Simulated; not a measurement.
A periodic structure is given below.

```
Mg O
1.0
     4.25370    0.00000    0.00000
     0.00000    4.25370    0.00000
     0.00000    0.00000    4.25370
Mg O
4 4
Cartesian
  0.0000 0.0000 0.0000
  0.0000 2.1269 2.1269
  2.1269 0.0000 2.1269
  2.1269 2.1269 0.0000
  0.0000 2.1269 0.0000
  0.0000 0.0000 2.1269
  2.1269 2.1269 2.1269
  2.1269 0.0000 0.0000
```

### Interpret the file: composition, symmetry and coordination.

The structure is one of MgO. The space group is Fm-3m (No. 225); the lattice is face-centred cubic. The prototype is rock salt (NaCl type). Cell content 4 Mg, 4 O; Z = 4. Each Mg atom is coordinated by six O in an octahedral arrangement at 2.13 Å. The O atoms are each bonded to six Mg in an octahedral arrangement at 2.13 Å. The bonds build a three-dimensional framework.

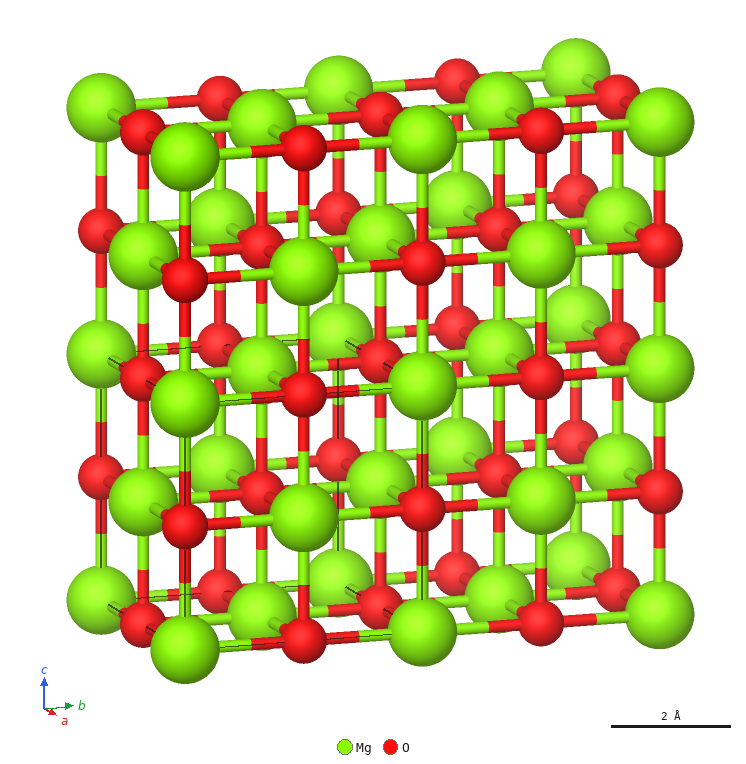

Structure drawing (ball-and-stick), viewed slightly off an axis. Shown are 1×2×2 repeats of the conventional unit cell, one of them outlined in solid lines. Colours: magnesium green, oxygen red.

Provenance: a structure as deposited in the Crystallography Open Database. Earlier steps of the study may have refined or changed the cell and positions. It was run through an electronic-structure code as a DFT input.

A run of the PBE single point behind this (4 atoms in its input) took 0.66 s of wall time on 4 threads of Intel Xeon Platinum 8488C (Sapphire Rapids), with a peak memory of 0.4 GiB. Command: `dft run input.yaml --threads 4 --pin off --max-ram 12288MiB --backend cpu --events-out ev --progress --plain --runs-dir out`. The host was shared, and the program was a development build.
